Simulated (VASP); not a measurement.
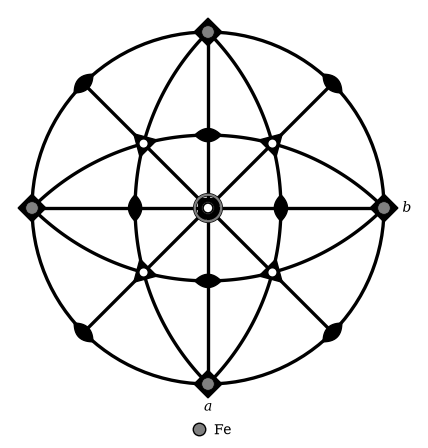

Directions from one nitrogen atom at (1/2, 1/2, 1/2) to its bonded neighbours, in stereographic projection down c (filled: above the plane of the page or in it, open: below). Crystal: Fe3RhN, a cell listed in the Materials Project, as set up for an electronic-structure calculation. Geometry calculated from the standardised cell; symmetry tolerance 0.002 Å.

Neighbours are counted up to 2.46 Å for Fe; other elements are left out. The symmetry elements of the site are drawn in: heavy lines are mirror planes (a heavy rim: a mirror in the plane of the page); lens, triangle, square and hexagon are 2-, 3-, 4- and 6-fold axes, a lens in an open square is −4, a triangle in an open hexagon −6; thin dashed diameters join the ends of axes that lie in the page; a small open circle marks inversion.

```
CELL_PARAMETERS angstrom
3.83944 0.00000 0.00000
0.00000 3.83944 0.00000
0.00000 0.00000 3.83944
ATOMIC_POSITIONS crystal
Rh 0.00000 0.00000 0.00000
Fe 0.50000 0.00000 0.50000
Fe 0.50000 0.50000 0.00000
Fe 0.00000 0.50000 0.50000
N 0.50000 0.50000 0.50000
```

How many neighbours are there, and at what angles?

Answer. 6: 6 Fe at 1.92 Å. Angles between bonds: 90° (12×), 180° (3×).

What is the site's symmetry in the crystal?

Answer. Point group m-3m (Oh), order 48: three fourfold axes, four threefold axes, six twofold axes, nine mirror planes, an inversion centre. In Pm-3m, No. 221 this is Wyckoff position 1b.

Time and hardware: the PBE single point behind this (5 atoms in its input) took 2.4 min (wall time) on one MPI rank of Intel Xeon Platinum 8488C (Sapphire Rapids). Launch command: `mpirun -np 1 vasp_std > vasp.out`. The host was shared with other jobs.
